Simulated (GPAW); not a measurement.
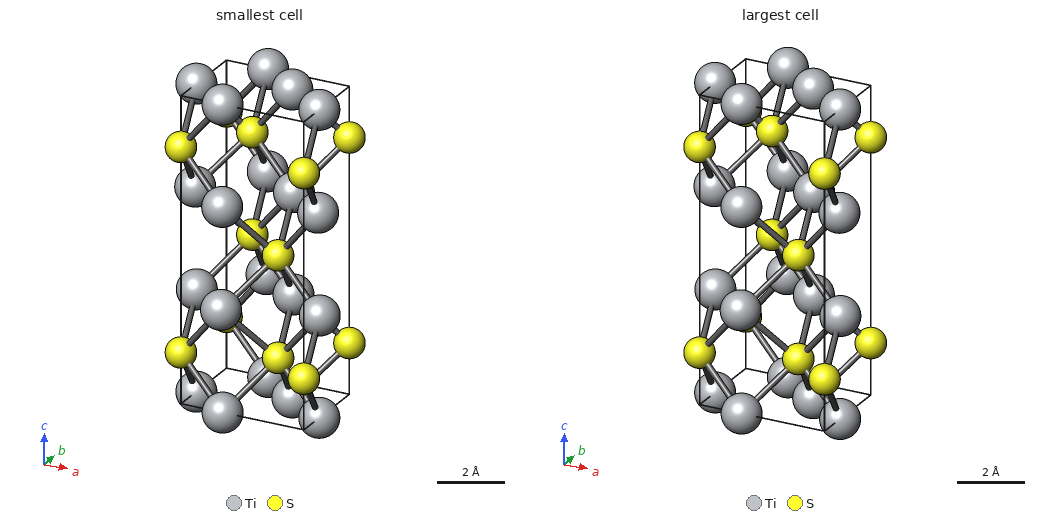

Ti₃S₂, space group R32 (No. 155), relaxed (cell and atoms, zero pressure) with five choices of dispersion term on top of PBEsol; the smallest and the largest of the relaxed conventional cells are drawn to one scale (sticks follow a distance rule). The start was a structure listed in the Materials Project. It needn't be the stable form of this composition.

Alike in all runs: GPAW 26.7.0; functional PBEsol; potentials PAW data sets generated in the run's folder for this functional; cutoff 600 eV; k mesh 5 × 5 × 5 on the run's cell of 5 atoms; occupations fermi-dirac, width 0.05 eV; no spin polarisation; no spin-orbit coupling. All runs are metallic.

| level | volume (Å³/atom) | a (Å) | c (Å) |
| --- | --- | --- | --- |
| none | ? | ? | ? |
| D4 | 15.75 | 5.341 | 9.562 |
| D3(BJ)-ATM | 15.46 | 5.294 | 9.555 |
| D3 | 15.60 | 5.326 | 9.530 |
| D3(BJ) | 15.36 | 5.280 | 9.545 |

**Fill in the row of none.**

Volume 15.95 Å³/atom; a 5.366 Å; c 9.594 Å. That is the largest volume of all.

**Order the levels by the relaxed volume, smallest first.**

D3(BJ) (15.36 Å³/atom), D3(BJ)-ATM (15.46 Å³/atom), D3 (15.60 Å³/atom), D4 (15.75 Å³/atom), none (15.95 Å³/atom). Rows within a few tenths of a per cent can't be told apart.

Caveat: the grids may change between steps; pairwise dispersion terms can overbind metals strongly.

Time and hardware: 5 timed runs behind this (inputs of 5 atoms) took 2.9 to 3.8 min of wall time each (median 3.5 min), on one thread of AMD EPYC 9R45 (Zen 5). For example: PBEsol+D3 cell relaxation, 2.9 min; PBEsol cell relaxation, 2.9 min; PBEsol+D3(BJ) cell relaxation, 3.5 min; PBEsol+D4 cell relaxation, 3.8 min. Each time covers all that its run computed. The hosts were shared, so the times are rough.
